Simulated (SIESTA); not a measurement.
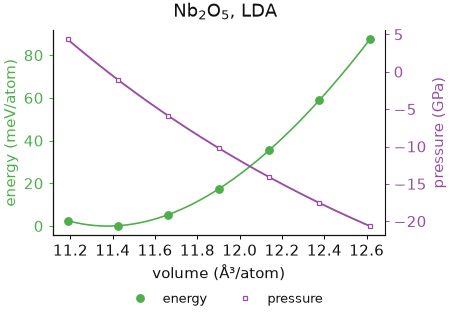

The plot gives the computed energy and pressure against volume for Nb₂O₅, space group C2 (No. 5).

Cell as given: a = 4.056 Å, b = 4.056 Å, c = 5.845 Å, α = 111.41°, β = 111.41°, γ = 80.70°; 7 atoms.

Computed with SIESTA 5.4.2: DFT in numerical atomic orbitals with pseudopotentials, no spin polarisation; energies at scaled volumes of the given cell, shape and fractions fixed, counted from the fit's minimum, third-order Birch-Murnaghan fit. Level: LDA.

k mesh 5×5×4; occupations Fermi–Dirac; smearing width 0.05 eV; potentials PseudoDojo 0.4 standard, converted to PSML, two zetas on semicore shells; program settings basis DZP, mesh cutoff 800 Ry.

The numbers behind the figure:

| volume (Å³/atom) | energy (meV/atom) | pressure (GPa) |
| --- | --- | --- |
| 11.19 | 2.52 | 4.35 |
| 11.42 | 0.16 | −1.06 |
| 11.66 | 5.40 | −5.89 |
| 11.90 | 17.42 | −10.21 |
| 12.14 | 35.52 | −14.08 |
| 12.38 | 59.06 | −17.55 |
| 12.61 | 87.48 | −20.64 |

Caveats: mulliken charges of long orbitals; the atomic fractions, and in a volume scan the shape, are frozen while scaling, which makes layered, chain and framework solids too stiff.

Time and hardware: the LDA equation of state behind this (7 atoms in its input) took 15 min on one thread of Arm Neoverse V1. The host was shared, so the time is rough.
